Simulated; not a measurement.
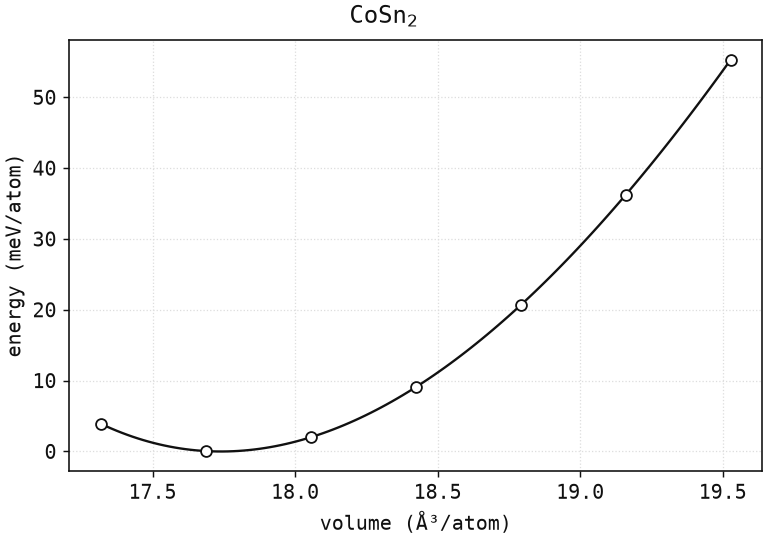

Plotted: energy against volume for CoSn₂, space group I4/mcm (No. 140).

Starting cell:
```xyz
6
Lattice="-3.1825 3.1825 2.7285 3.1825 -3.1825 2.7285 3.1825 3.1825 -2.7285" Properties=species:S:1:pos:R:3 pbc="T T T"
Sn    1.0057    2.1768    2.7285
Sn    2.1768   -1.0057    2.7285
Sn    2.1768    1.0057    0.0000
Sn    1.0057    4.1882    0.0000
Co    0.0000    0.0000    4.0927
Co    0.0000    0.0000    1.3642
```

How it was computed, with an electronic-structure code: all-electron LAPW DFT, collinear spins; energies at scaled volumes of the given cell, shape and fractions fixed, counted from the fit's minimum, third-order Birch-Murnaghan fit. Level: PBEsol, collinear spin.

```csv
setting,value
k mesh,7×7×7
occupations,Fermi–Dirac
smearing width,0.05 eV
potentials,"all electron LAPW, scalar relativistic"
program settings,basis error eV/atom 0.001
```

From this curve and the settings, what does the calculation give for the pressure at the same points?

The pressure falls from 3.05 GPa at volume 17.32 Å³/atom to −8.99 GPa at 19.53 Å³/atom, and changes sign near 17.74 Å³/atom.

```tsv
volume (Å³/atom)	pressure (GPa)
17.32	3.05
17.69	0.37
18.05	-2.00
18.42	-4.09
18.79	-5.94
19.16	-7.57
19.53	-8.99
```

Note: the program warns: seeded moment not kept; the atomic fractions, and in a volume scan the shape, are frozen while scaling, which makes layered, chain and framework solids too stiff.

Timing: the PBEsol equation of state behind this (6 atoms in its input) took 8.3 min of wall time on 4 threads of Arm Neoverse V1. The host was shared, so the time is rough. The program was a development build.
